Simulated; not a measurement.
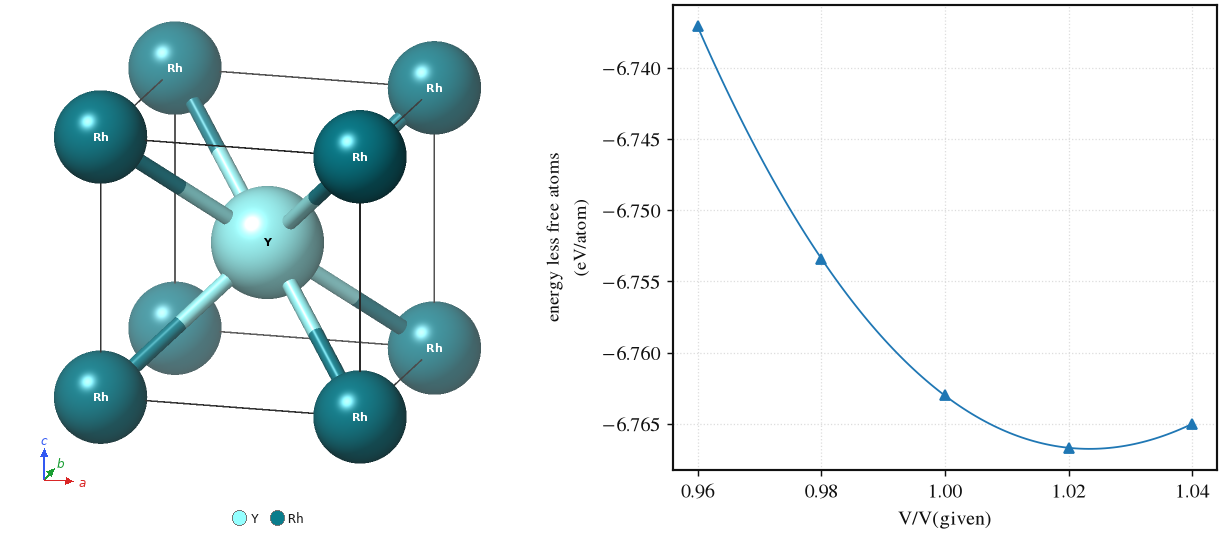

The figure shows the energy less free atoms against V/V(given) for YRh, space group Pm-3m (No. 221). The conventional cell is drawn beside the plot.

The given structure:
```
Y Rh
1.0
     3.40700    0.00000    0.00000
     0.00000    3.40700    0.00000
     0.00000    0.00000    3.40700
Y Rh
1 1
Direct
  0.50000 0.50000 0.50000
  0.00000 0.00000 0.00000
```

Method: periodic Kohn-Sham DFT of a crystal at fixed atoms, scaled to the stated factor times the given cell; pressure positive in compression, energy less spherical unpolarised free atoms. Level: PBE.

method all-electron LAPW; relativity scalar; k mesh 11×11×11; occupations Fermi–Dirac; smearing width 0.05 eV; basis error target 1 (meV/atom); nucleus Gaussian.

V(given) is 19.77 Å³/atom.

From this curve and the settings, what does the calculation give for the pressure at the same points?

The pressure falls from 8.033 GPa at V/V(given) 0.96 to −1.695 GPa at 1.04, and changes sign near 1.02.

```tsv
V/V(given)	pressure (GPa)
0.96	8.033
0.98	5.207
1.00	2.662
1.02	0.370
1.04	-1.695
```

Timing: 5 timed runs behind this (inputs of 2 atoms) took 13 to 20 s of wall time each (median 13 s), on one thread of Arm Neoverse V2. Launch command: `dft run input.yaml --threads 1 --pin off --max-ram 2048MiB --backend cpu --events-out ev --progress --plain --runs-dir out`. The hosts were shared, so the times are rough. The program was a development build.
